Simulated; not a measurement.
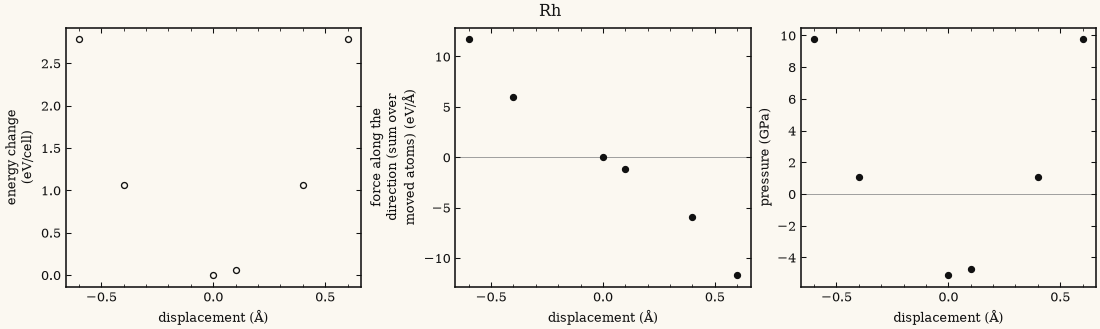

The figure shows the energy change, force along the direction (sum over moved atoms) and pressure against displacement for Rh, space group Fm-3m (No. 225).

Starting cell:
```
CELL_PARAMETERS angstrom
0.00000 3.80310 -3.80310
3.80310 3.80310 0.00000
3.80310 0.00000 -3.80310
ATOMIC_POSITIONS crystal
Rh 0.50000 0.00000 0.50000
Rh 0.50000 0.50000 0.50000
Rh 0.00000 0.00000 0.50000
Rh 0.00000 0.50000 0.50000
Rh 0.50000 0.00000 0.00000
Rh 0.50000 0.50000 0.00000
Rh 0.00000 0.00000 0.00000
Rh 0.00000 0.50000 0.00000
```

Calculation: one atom of a crystal moved along a line, all else fixed, by plane-wave density functional theory with PAW datasets, free energies less that of the undisturbed cell, pressure positive in compression; scalar-relativistic. Level: PBEsol, no spin polarisation.

wave cutoff 420 eV; k mesh 12×12×12; occupations Gaussian; smearing width 0.15 eV; k shift (0, 0, 0) (mesh steps); start as given; moved atom 1; direction (−0.7071, −0.7071, 0) (Cartesian unit vector).

The points at displacement −0.4, 0.2 and 0.6 follow from computed ones by symmetry.

The points at displacement −0.2 Å, 0.2 Å, 0.3 Å and 0.5 Å are left out of the plot. What values does the calculation give there?

```csv
displacement (Å),energy change (eV/cell),force along the direction (sum over moved atoms) (eV/Å),pressure (GPa)
-0.2,0.24,2.5,-3.6
0.2,0.24,-2.5,-3.6
0.3,0.56,-4.0,-1.7
0.5,1.78,-8.5,4.8
```

Caveats: reference crystal is not relaxed.

Cost: 7 of the runs behind this (PBEsol single point; inputs of 8 atoms) took 25 s to 2.1 min of wall time each (median 1.9 min), on 2 threads of Arm Neoverse V2. Launch command: `dft run input.yaml --threads 2 --pin off --max-ram 5120MiB --backend cpu --events-out ev --progress --plain --runs-dir out`. The hosts were shared, so the times are rough. The program was a development build.
